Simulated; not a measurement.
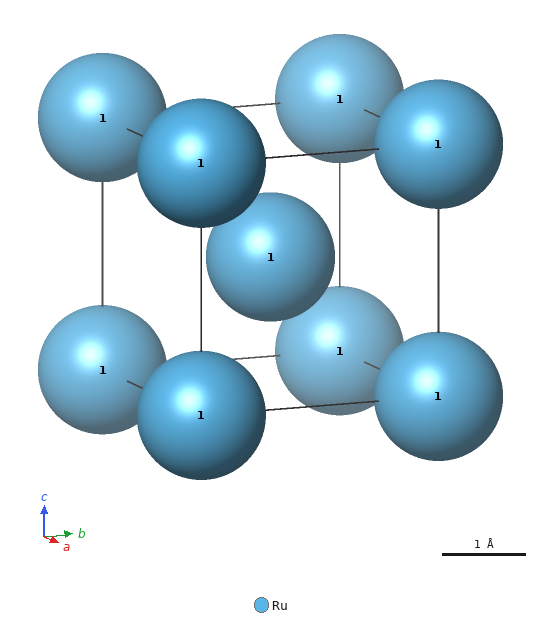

Figure 1. The structure as given in the input (spheres-only view of the cell 2 times as large as that of the calculation, set on its symmetry axes, seen slightly off an axis; atoms are numbered from 1 in the order of the input).

# Run report: Ru, single-point calculation

Ru (Im-3m, 1 atom in the cell), computed with DFT PBE, scalar-relativistic, plane waves, PAW, no spin polarisation.

The structure was made by swapping elements on the sites of another compound; it need not be a known phase. It belongs to a series of runs on one base structure; here: Mo replaced by Ru, lengths x 0.969, a random strain and shift of atoms within the space group. Figures and captions count atoms from 1; the log counts them from 0 in places.

### The program's output
```
Engine: dft, x86_64-unknown-linux-gnu
Pseudopotentials: kind: paw
Pseudopotential: Ru, paw, valence charge 16, recommended cutoff 420 eV (normal), Ru.paw
Functional definition: PBE
  parameter kappa = 0.804
  parameter beta = 0.06672455060314922
  exchange = pbe_x(kappa = kappa, mu = beta*pi^2/3)
  correlation = pbe_c(beta = beta)
Crystal: 1 atoms, lattice volume = 15.368 Å³
Basis set: ecut = 420 eV, 321 PW (Γ), exchange–correlation on 40×40×40 points (8 copies of the dense FFT grid, shifted against one another)
Bands: 12, of which v1, the nominal top of the filled ones, is band 8 counted from 1 (7 counted from 0)
Symmetry: 48 space group operations
Space group: Im-3m (ITA 229), of the structure as read, at distance tolerance 2.5e-5 Å
k-points: 195 of 5832
Non-local potential: Ru, projectors of the file, l = 0: 3, l = 1: 2, l = 2: 2, l = 3: 1
PAW form: soft (Blöchl's): semilocal exchange-correlation on the pseudo side does not see the compensation charge
PAW one-centre angular grid: Ru, 590 points (default); XC on 64 Gauss nodes
Initial density: superposition of atomic densities (neutral atoms: chi_scale 0, normalization atom), corrected by the library's trained network
Initial wavefunctions: pseudopotential atomic-orbital guess
Functional: x = pbe(κ = 0.804, μ = 0.2195149727645171), c = pbe(β = 0.06672455060314922)
SCF iter   1: F=—  HF=-5877.999427 eV  |F-HF|=—  |Δ(HF+E_count)|=         —  Δρ=6.00e-3  dr2=1.13e-3  ethr=1.77e-3  ⟨swp⟩=5.0  Hψ=12966  notcnv=0
preconditioner: auto → none  [metal: Δε(μ)=0.017 eV  Ē_g=10.143 eV  σ=0.100 eV  W_gap=0.09  n_scr=0 (ndim 8)  ℏωp=26.8 eV  f_vac=0.000  D(μ)=2.26/eV (n_scr^D=42)]
SCF iter   2: F=—  HF=-5877.999372 eV  |F-HF|=—  |Δ(HF+E_count)|=   5.54e-5  Δρ=2.81e-3  dr2=2.08e-4  ethr=7.03e-6  ⟨swp⟩=2.1  Hψ=5188  notcnv=0
SCF iter   3: F=—  HF=-5877.999538 eV  |F-HF|=—  |Δ(HF+E_count)|=   1.66e-4  Δρ=5.57e-4  dr2=2.89e-5  ethr=1.30e-6  ⟨swp⟩=2.6  Hψ=3513  notcnv=0
SCF iter   4: F=—  HF=-5877.999535 eV  |F-HF|=—  |Δ(HF+E_count)|=   3.27e-6  Δρ=9.29e-5  dr2=6.27e-7  ethr=1.80e-7  ⟨swp⟩=2.9  Hψ=3919  notcnv=0
iter 5 did not close the SCF: its close was put off for the readings that it lacked (scf_convergence_deferred on its scf_iter line)
SCF iter   5: F=-5877.999535 eV  HF=-5877.999535 eV  |F-HF|=2.96e-8  |Δ(HF+E_count)|=   1.79e-7  Δρ=2.87e-5  dr2=8.54e-8  ethr=3.92e-9  ⟨swp⟩=2.1  Hψ=3350  notcnv=0
SCF iter   6: F=-5877.999535 eV  HF=-5877.999535 eV  |F-HF|=7.25e-9  |Δ(HF+E_count)|=   6.04e-9  Δρ=1.07e-5  dr2=1.41e-8  ethr=5.34e-10  ⟨swp⟩=2.2  Hψ=8181  notcnv=0
SCF 1 converged in 6 iterations: F = -5877.999535 eV  dr2 = 1.41e-8
  greatest PAW one-centre occupation: 0.998 electrons in one spin orbital (limit 2), on the Ru atom at site 0 (counted from 0), in its partial waves of l = 0
SCF converged after 6 iterations
Free energy (F): -5877.999535 eV
Harris-Foulkes:  -5877.999535 eV  (|F-HF|=7.25e-9)
Internal energy: -5877.988154 eV  (E = F + TS)
E sigma→0 (E₀):  -5877.993845 eV
Entropy (-TS):   -0.011381 eV (-11.381 meV/atom)
Fermi energy:    20.297059 eV
--- Per-component energies (eV) ---
  E_band       = -99.658329
  E_kinetic    = 510.811419
  E_local      = -1387.555990  (includes V_loc(G=0)·N_el)
  E_nonlocal   = 343.880023
  E_hartree    = 446.008566
  E_xc         = -188.873512
  E_vxc        = -236.941342  (∫ρ·V_xc dr)
  E_paw        = -3460.879257  (= ΣΔE_a)
  E_vpaw       = -221.874402  (= ΣTr[D̂ρ^β])
  E_aug_tail   = -0.000171  (compensation charges beyond the density's cutoff)
  E_ewald      = -2141.379232
  E_smearing   = -0.011381  (= −TS)
  E_closure    = -0.000000  (closes the sum)
  Σ components = -5877.999535   (vs F -5877.999535, Δ=0.00e0)
--- Forces (eV/Å), atoms counted from 1 ---
  atom   1  Ru    -0.00000000     0.00000000     0.00000000
  max |Σ_I F_I| component: 4.93e-32 eV/Å
--- Stress (GPa, compression-positive) ---
      -17.905563       0.000000      -0.000000
       -0.000000     -17.905563      -0.000000
        0.000000      -0.000000     -17.905563
  P = ⅓ Tr σ = -17.9056 GPa (-179.056 kbar)
--- Band table (eV; the first three rows and the last of 195) ---
  k-point 0: bands = ["-52.6307", "-22.1918", "-22.1918", "-22.1918", "12.9116", "17.8543", "17.8543", "17.8543", "20.2276", "20.2276", "37.1181", "37.1181"]
  k-point 1: bands = ["-52.6272", "-22.2141", "-22.1991", "-22.1918", "13.0350", "17.8008", "17.8518", "17.9562", "20.1584", "20.2311", "37.1768", "37.2125"]
  k-point 2: bands = ["-52.6172", "-22.2783", "-22.2203", "-22.1918", "13.3906", "17.6501", "17.8360", "18.2569", "19.9964", "20.2435", "37.2788", "37.3706"]
  k-point 194: bands = ["-52.4289", "-22.7048", "-22.7048", "-22.7048", "14.8733", "14.8733", "21.8477", "21.8477", "21.8477", "29.0859", "29.0859", "29.0859"]
--- Löwdin populations: 1 site ---
  site symbol       q [e]
     0     Ru     15.9049
  spilling = 0.005943 (of n_electrons = 16.000000)
```

### File populations.tsv
```
# site	symbol	l	j	q
# orbitals = lowdin
# n_electrons = 16.000000
# spilling = 0.005943
0	Ru	0_4S	-	1.965799
0	Ru	0_5S	-	0.784974
0	Ru	1_4P	-	5.994729
0	Ru	2_4D	-	7.159407
```

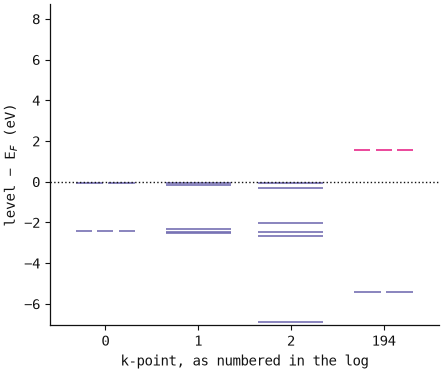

Figure 2. Kohn–Sham levels near the Fermi level (dotted) at the few k-points that the log prints; levels within 0.02 eV of each other stand side by side. The system is metallic on the full mesh.

The run was set up as follows.

### Input
```yaml
crystal:
  lattice:
    - [-1.5662031861, 1.5662031861, 1.5662031861]
    - [1.5662031861, -1.5662031861, 1.5662031861]
    - [1.5662031861, 1.5662031861, -1.5662031861]
  atoms:
    - { symbol: Ru, position: [0.0, 0.0, 0.0] }
basis:
  ecutwfc: 420
kpoints:
  mp_grid: { grid: [18, 18, 18] }
hamiltonian:
  xc: pbe
scf:
  occupations: { method: gaussian, width: 0.1 }
output:
  forces: true
  stress: true
  eigenvalues: true
  populations: true
```

### Results in brief

```json
{"quantity": "outcome", "value": "converged"}
{"quantity": "space group (tolerance 0.01 Å)", "value": "Im-3m (229)"}
{"quantity": "electrons treated", "value": "16"}
{"quantity": "free energy", "value": "−5877.9995 eV"}
{"quantity": "Fermi energy", "value": "20.297 eV"}
{"quantity": "gap on the k-point mesh", "value": "none (metallic)"}
{"quantity": "pressure", "value": "−17.91 GPa"}
{"quantity": "largest force (length of the vector)", "value": "under 0.001 eV/Å"}
{"quantity": "hardware", "value": "1 thread of an x86-64 CPU, shared host"}
{"quantity": "wall time", "value": "1.3 s"}
{"quantity": "peak memory", "value": "0.37 GiB"}
```

### Remarks

The cell is under a tension of 17.9 GPa at this level, so it is not at its volume of zero pressure.
